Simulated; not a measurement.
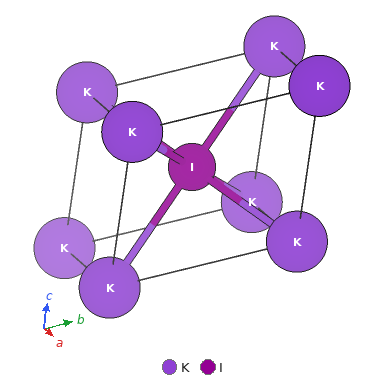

System: KI, space group Fm-3m (No. 225). The picture shows the cell.

Starting cell:
```xyz
2
Lattice="0.0000 3.5246 3.5246 3.5246 0.0000 3.5246 3.5246 3.5246 0.0000" Properties=species:S:1:pos:R:3 pbc="T T T"
K     0.0000    0.0000    0.0000
I     3.5246    3.5246    3.5246
```

Method: all atoms of one element of a crystal moved along a line, all else fixed, by plane-wave density functional theory with PAW datasets, free energies less that of the undisturbed cell, pressure positive in compression; scalar-relativistic. Level: r2SCAN, no spin polarisation.

wave cutoff 500 eV; k mesh 6×6×6; occupations Gaussian; smearing width 0.05 eV; k shift (0, 0, 0) (mesh steps); start as given; moved element I; direction (0, 0, −1) (Cartesian unit vector).

The points at displacement −0.15, −0.05, 0.1 and 0.2 follow from computed ones by symmetry.

Describe the result: the energy change, force along the direction (sum over moved atoms) and pressure against displacement. The displacement takes the values −0.200, −0.150, −0.100, −0.050, 0.000, 0.025, 0.050, 0.075, 0.100, 0.125, 0.150, 0.175, 0.200 Å.

The energy change is 0.0256 eV/cell at displacement −0.200 Å and 0.0256 eV/cell at 0.200 Å; the lowest computed point is at displacement 0.000 Å (0.0000 eV/cell), in a single well. The force along the direction (sum over moved atoms) falls from 0.2688 eV/Å at displacement −0.200 Å to −0.2688 eV/Å at 0.200 Å, and changes sign near 0.000 Å. The pressure goes from 0.416 GPa at displacement −0.200 Å to 0.416 GPa at 0.200 Å, not monotonically, with a low of 0.239 GPa at 0.000 Å. The harmonic force constant k (E = k x²/2 near the start) is 1.22 eV/Å².

```csv
displacement (Å),energy change (eV/cell),force along the direction (sum over moved atoms) (eV/Å),pressure (GPa)
-0.200,0.0256,0.2688,0.416
-0.150,0.0141,0.1933,0.337
-0.100,0.0062,0.1249,0.282
-0.050,0.0015,0.0613,0.249
0.000,0.0000,0.0000,0.239
0.025,0.0004,-0.0305,0.241
0.050,0.0015,-0.0613,0.249
0.075,0.0034,-0.0927,0.263
0.100,0.0062,-0.1249,0.282
0.125,0.0097,-0.1584,0.307
0.150,0.0141,-0.1933,0.337
0.175,0.0194,-0.2300,0.374
0.200,0.0256,-0.2688,0.416
```

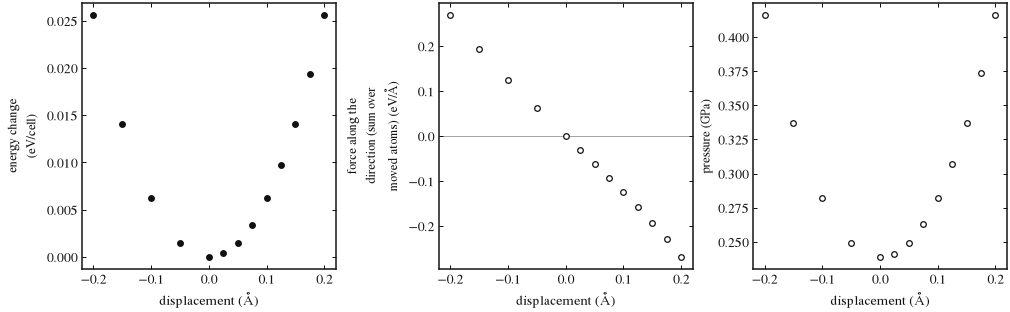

Caveats: reference crystal is not relaxed.

Cost: 9 of the runs behind this (r2SCAN single point; inputs of 2 atoms) needed 5.5 to 15 s of wall time each (median 9.3 s), on one thread of Arm Neoverse V1 or Arm Neoverse V2. Launch command: `dft run input.yaml --threads 1 --pin off --max-ram 2560MiB --backend cpu --events-out ev --progress --plain --runs-dir out`. The hosts were shared, and the program was a development build.
